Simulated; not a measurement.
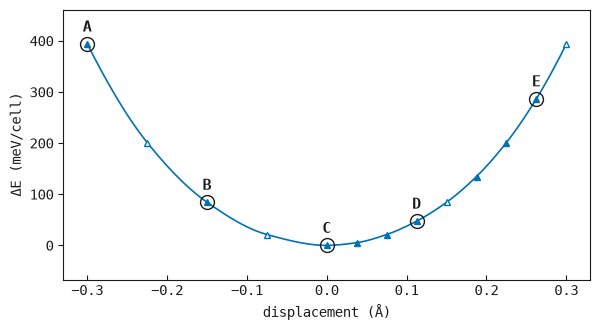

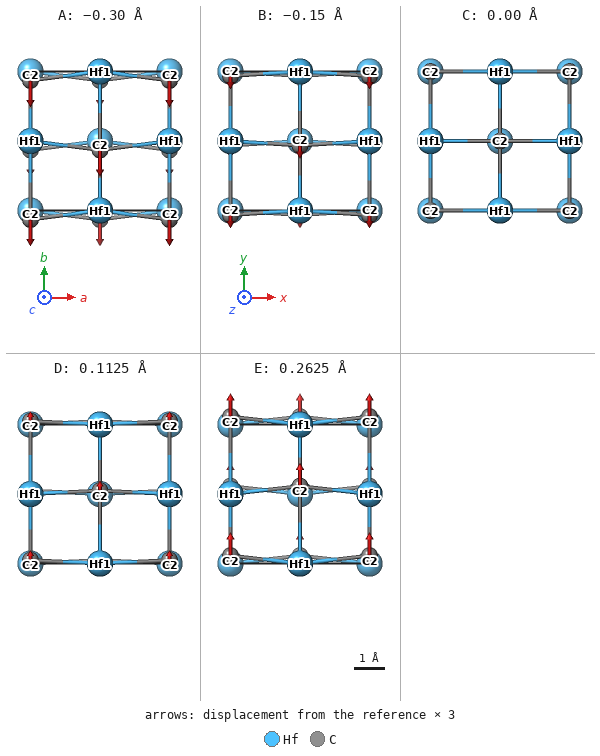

Crystalline HfC (Fm-3m): the whole C sublattice is shifted rigidly, along Cartesian [0 1 0], all else fixed. The lettered frames are marked on the plot. Hollow markers are points alike by symmetry, not computed again. Style: ball-and-stick. Shown: the conventional cell (4 times the calculation's cell), along the c axis. Red arrows: displacements from the reference. Lengths and directions refer to the drawn axes.

Computed with DFT PBEsol, scalar-relativistic, plane waves, PAW. Set-up: plane-wave cutoff 420 eV; k-point mesh 18 × 18 × 18; occupations gaussian; smearing width 0.15 eV; no spin polarisation. Energies (free energies at the smearing named) are counted from the cell as listed in its source, which wasn't relaxed.

What does the scan show?

The lowest computed point lies at the displacement 0.00 Å (0 meV/cell). The end points stand at 394 meV/cell (−0.30 Å) and 394 meV/cell (0.30 Å). A fit over the points gives a curvature at zero of about 7.6 eV/Å² per cell. The well is symmetric. At the highest point the shortest interatomic distance is 2.02 Å, against 2.33 Å in the reference. The distortion takes the space group from Fm-3m to I4mm.

The computed points:

| displacement (Å) | ΔE (meV/cell) |
| --- | --- |
| −0.3000 | 394 |
| −0.2250 | 201 |
| −0.1500 | 84 |
| −0.0750 | 21 |
| 0.0000 | 0 |
| 0.0375 | 5 |
| 0.0750 | 21 |
| 0.1125 | 47 |
| 0.1500 | 84 |
| 0.1875 | 135 |
| 0.2250 | 201 |
| 0.2625 | 287 |
| 0.3000 | 394 |

Points that are alike by symmetry were computed once.

Cost: 9 of the runs behind this (PBEsol single point; inputs of 2 atoms) took 8.2 to 24 s of wall time each (median 23 s), on one thread of Arm Neoverse V1. Launch command: `dft run input.yaml --threads 1 --pin off --max-ram 2560MiB --backend cpu --events-out ev --progress --plain --runs-dir out`. The hosts were shared with other jobs. The program was a development build.
